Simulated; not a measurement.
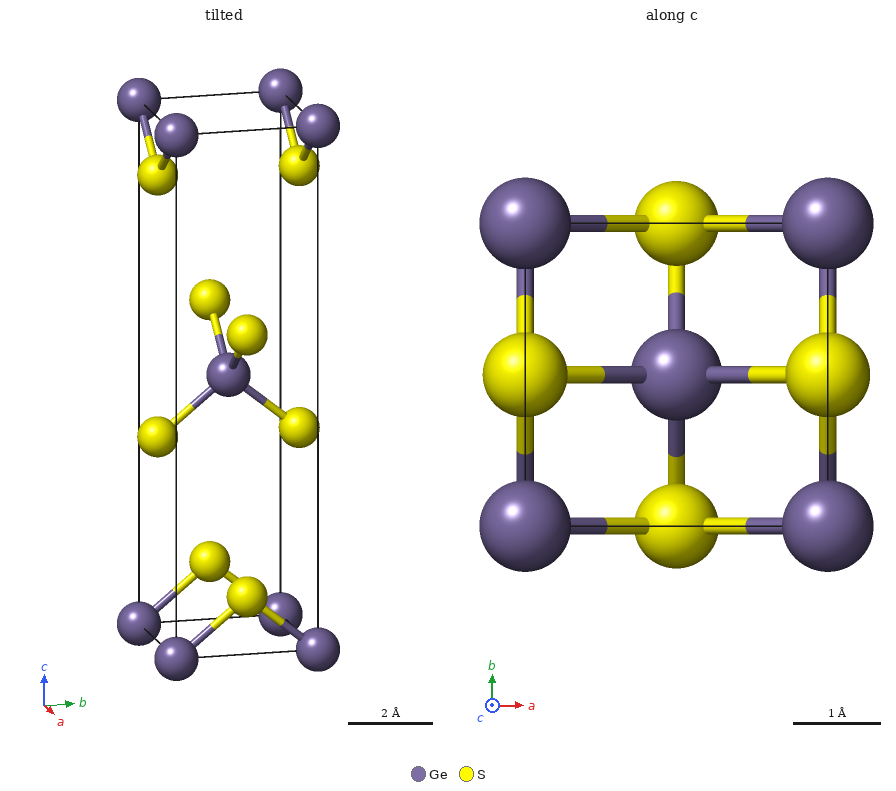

The figure gives a ball-and-stick picture of the atoms, viewed slightly off an axis and along the c axis. The lines enclose the conventional unit cell; boundary atoms appear with their images. Cell: a = 3.52 Å, b = 3.52 Å, c = 12.99 Å, α = 90.00°, β = 90.00°, γ = 90.00°.

Origin of the cell: a structure listed in the Materials Project. Earlier steps of the study may have refined or changed the cell and positions. A calculation with the program used it as input.

Question: Describe the arrangement of the atoms.

Answer: The formula is GeS₂. The space group is P4_2/nmc (No. 137); the lattice is primitive tetragonal. Cell content 2 Ge, 4 S; Z = 2. Ge sits among four S in a distorted tetrahedral arrangement at about 2.3 Å. The neighbours of S are two Ge in a bent arrangement at about 2.3 Å. The bonds build GeS2 layers parallel to (001).

All computed values are from DFT PBE, scalar-relativistic, plane waves, PAW. Settings: wavefunction cutoff 420 eV, 8×8×2 k-points, Gaussian smearing of 0.02 eV, no spin polarisation.

Question: Does it come out as a metal, or with a gap?

Answer: A semiconductor at this level, with a gap of 1.08 eV, indirect.

Question: How are the electrons shared out in a Bader analysis?

Answer: Ge +1.30 e; S -0.65 e.

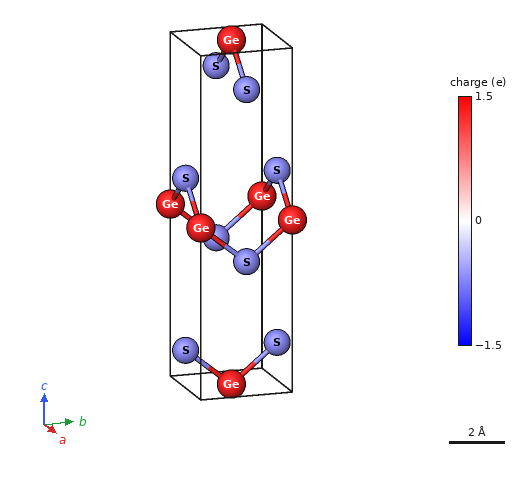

The atoms coloured by those charges. The run's cell of 6 atoms is drawn, so axes and origin can differ from the first picture.

Question: Can this geometry be taken as optimised?

Answer: Yes. All forces vanish to within 0.01 eV/Å. The pressure is 0.0 GPa, close to zero.

Cost: the PBE single point behind this (6 atoms in its input) took 97 s of wall time on one thread of Intel Xeon at 2.7 GHz, with a peak memory of 0.7 GiB. Launch command: `dft run input.yaml --threads 1 --pin off --max-ram 2560MiB --backend cpu --events-out ev --progress --plain --runs-dir out`. The host was shared with other jobs. The program was a development build.
